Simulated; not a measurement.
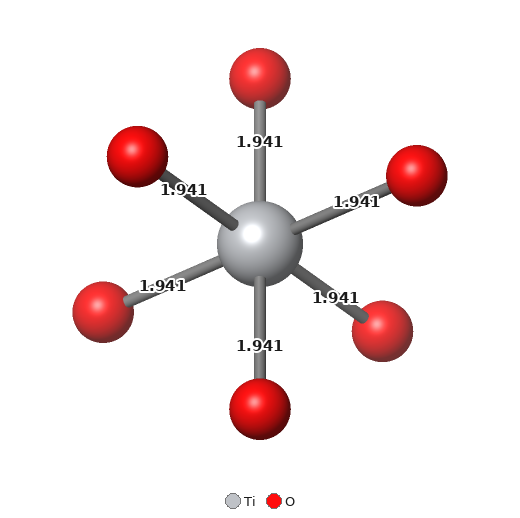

The surroundings of site Ti1 (at 0.000, 0.000, 0.000) in CaTiO$_{3}$ (Pm-3m), with bond lengths in Å.

The cell is taken from the end point of a relaxation with the program, DFT, PBE, plane waves, PAW.

```xyz
5
Lattice="3.8821 0.0000 0.0000 0.0000 3.8821 0.0000 0.0000 0.0000 3.8821" Properties=species:S:1:pos:R:3 pbc="T T T"
Ca    1.9411    1.9411    1.9411
Ti    0.0000    0.0000    0.0000
O     0.0000    0.0000    1.9411
O     0.0000    1.9411    0.0000
O     1.9411    0.0000    0.0000
```

Bond valence s = exp((R0 − d)/b), R0 fitted to published crystal structures with b = 0.37 Å; R0 in Å: Ti4+–O 1.801.

> Calculate the bond-valence sum of Ti1 from the bonds drawn.

6 × 0.685 = 4.11 v.u., against a formal valence of 4: overbonded (bonds short for this ion) by 0.11.

Further R0 (Å): Ca2+–O 1.950.

> And over the whole structure?

```json
{"site": "Ca1", "x, y, z": "0.500, 0.500, 0.500", "formal valence": "+2", "bond-valence sum": "1.41", "difference": "-0.59"}
{"site": "Ti1", "x, y, z": "0.000, 0.000, 0.000", "formal valence": "+4", "bond-valence sum": "4.13", "difference": "0.13"}
{"site": "O1", "x, y, z": "0.000, 0.000, 0.500", "formal valence": "−2", "bond-valence sum": "1.85", "difference": "-0.15"}
```

These sums include all anions within 5 Å. The global instability index (root mean square of the differences over all atoms) is 0.29 v.u.: above 0.2, which by the usual rule of thumb marks a strained structure, or a parameter that doesn't suit the bond. Cells relaxed with PBE tend to have slightly long bonds, which would lower such sums; a cell held at other lengths needn't follow.

Cost: the PBE relaxation behind this (5 atoms in its input) took 22 s of wall time on one thread of AMD EPYC 7R13 (Zen 3), with a peak memory of 0.52 GiB. The command was `dft run input.yaml --threads 1 --pin off --max-ram 29491MiB --backend cpu --events-out ev --progress --plain --runs-dir out`. The host was shared, and the program was a development build.
